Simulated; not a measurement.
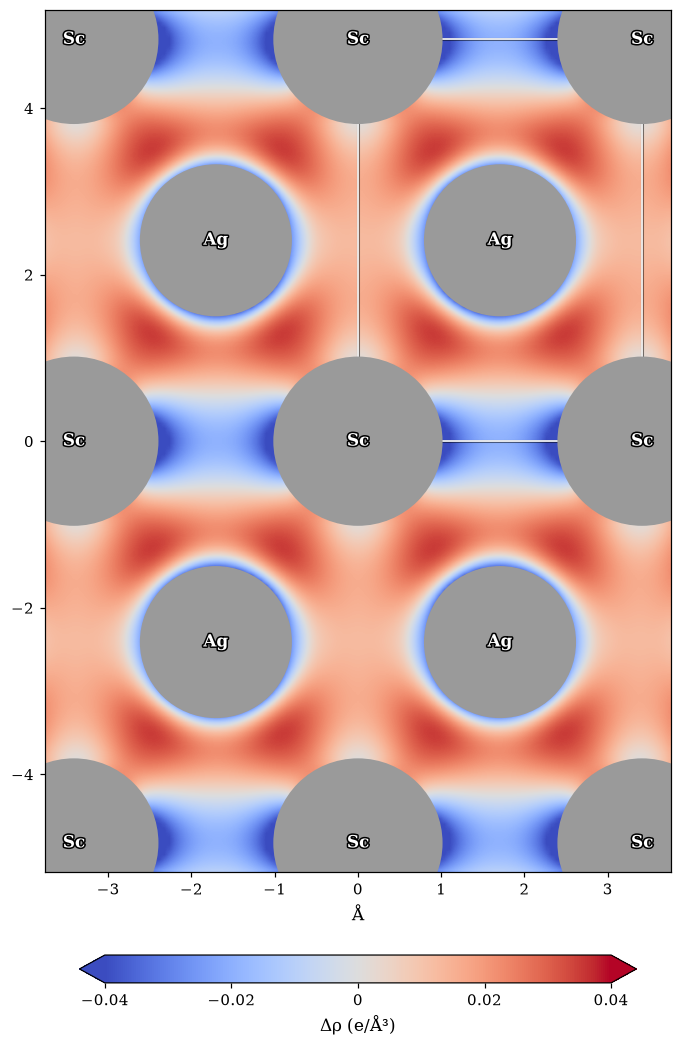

The picture shows: ScAg. Density of the crystal less the densities of its Ag sublattice and of the rest (Sc), each computed alone with the atoms in place (the rest without spin, the Ag sublattice without): a map on the (110) plane of the conventional cell, with grey discs over the atomic cores. Cores are masked to 1.0 Å (Sc) and 0.9 Å (Ag).

Space group Pm-3m; the calculation finds a residual pressure of about 2 GPa at this fixed cell.

These are results of an electronic-structure code, DFT PBE, scalar-relativistic, plane waves, PAW, not measurements.

Core electrons are frozen (PAW), so the fields are smoothed inside the atomic spheres.

**What does the difference density show?**

Over the whole cell, outside the masked cores, the largest gain, 0.03 e/Å³, lies 1.3 Å from a silver nucleus and 1.6 Å from a scandium one, and the largest loss, 0.04 e/Å³, lies 1.1 Å from a scandium nucleus.
About 0.4 e is rearranged for each Ag atom.
By Bader's partition Ag carries −1.43 e, so it takes electrons from the rest. Among metals such charges hang on how the charge between the atoms is shared out.

**What is E(crystal) − E(Ag sublattice) − E(rest) for each Ag atom?**

E(crystal) − E(Ag sublattice) − E(rest) is −2.9 eV for each Ag atom (negative: bound). The references are the frozen sublattices, not the elements, so this isn't a formation energy. A moment in a sublattice run without spin would make it less negative.

Run times: 9.1 s (whole crystal), 3.2 s (the rest) and 3.9 s (sublattice Ag), on 1 thread of Arm Neoverse V1 (shared host).
